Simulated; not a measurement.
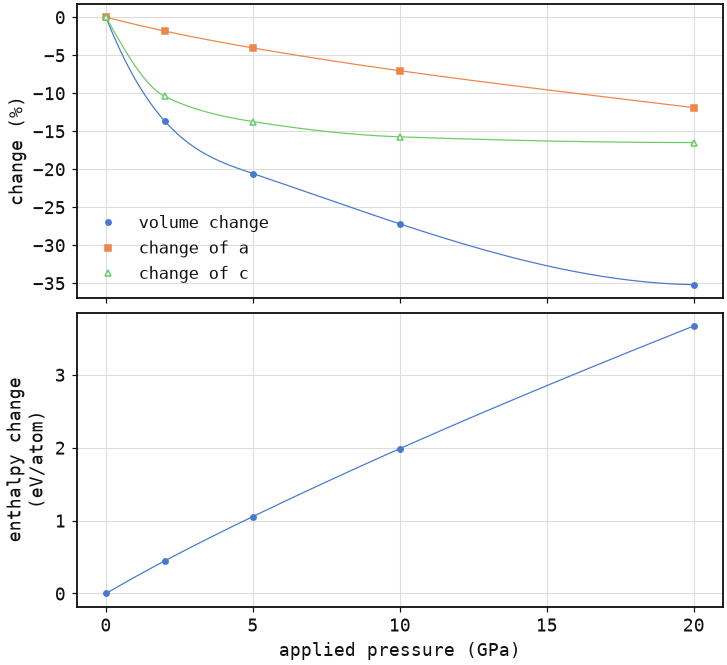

How it was computed, with an electronic-structure code: volume, enthalpy and cell of a crystal along a series of hydrostatic pressures at zero temperature, keeping its symmetry; changes are against the given cell; the k mesh follows the cell and the gap; plane waves with PAW datasets, Γ-centred k mesh; energies extrapolated to zero smearing. Level: PBE, no spin polarisation.

wave cutoff 420 eV; occupations Gaussian; k mesh at zero pressure 9×9×4; smearing width at zero pressure 0.02 eV.

Cell as given: a = 4.346 Å, b = 4.346 Å, c = 7.218 Å, α = 90.00°, β = 90.00°, γ = 120.00°; 3 atoms.

Figure. Volume change, change of a, change of c and enthalpy change against applied pressure for BiTeBr, space group P3m1 (No. 156).

The change of b equals the change of a.

The volume change falls from 0.00 % at applied pressure 0 GPa to −35.21 % at 20 GPa. The change of a falls from 0.00 % at applied pressure 0 GPa to −11.91 % at 20 GPa. The change of c falls from 0.00 % at applied pressure 0 GPa to −16.50 % at 20 GPa. The enthalpy change rises from 0.00 eV/atom at applied pressure 0 GPa to 3.67 eV/atom at 20 GPa.

Note: narrow smearing for a metal; odd k mesh can miss points on the zone edge; weakly bound, no dispersion correction.

Time and hardware: 5 timed runs behind this (inputs of 3 atoms) needed 44 to 96 s of wall time each (median 54 s), on one thread of Intel Xeon at 2.5 GHz (Skylake/Cascade Lake), where recorded. For example: PBE cell relaxation, 96 s. Some hosts were shared with other jobs. The program was a development build.
